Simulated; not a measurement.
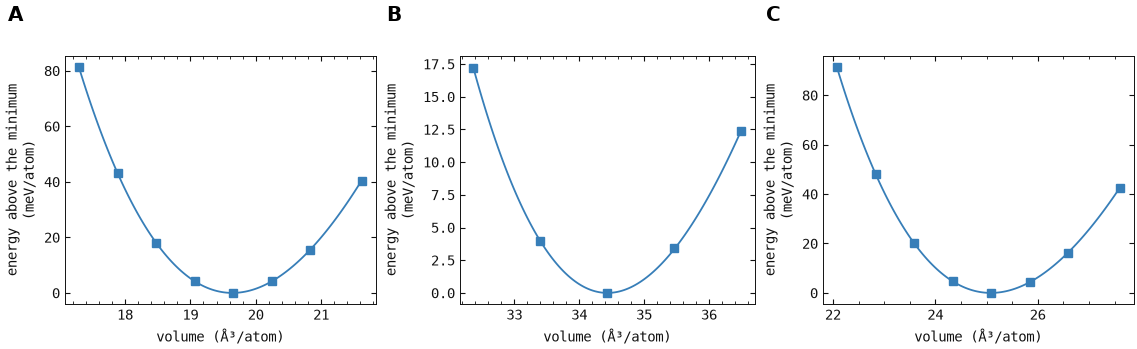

Each panel shows the energy above the minimum against volume for one of these solids: Bi, R-3m (No. 166); ScAl, Cmcm (No. 63); YSn₃, Pm-3m (No. 221).

How it was computed, with an electronic-structure code: third-order Birch-Murnaghan fit to density functional energies at scaled volumes of the given relaxed cell, shape and atoms relaxed at each volume (as far as symmetry leaves them free); energies count from the fitted minimum; plane waves with PAW datasets, Γ-centred k mesh. Level: PBEsol, no spin polarisation.

Q: Match the panels to the solids.

A: A is ScAl (energy above the minimum from 0.0 meV/atom to 81.2 meV/atom, V0 19.64 Å³/atom, B0 75.9 GPa); B is Bi (energy above the minimum from 0.0 meV/atom to 17.2 meV/atom, V0 34.43 Å³/atom, B0 37.7 GPa); C is YSn₃ (energy above the minimum from 0.0 meV/atom to 91.3 meV/atom, V0 25.09 Å³/atom, B0 64.3 GPa).

Time and hardware: 21 of the runs behind this (inputs of 2 to 4 atoms) took 7.9 s to 1.7 min of wall time each (median 72 s), on one thread of Arm Neoverse V1 or Arm Neoverse V2. The hosts were shared, so the times are rough. The program was a development build.
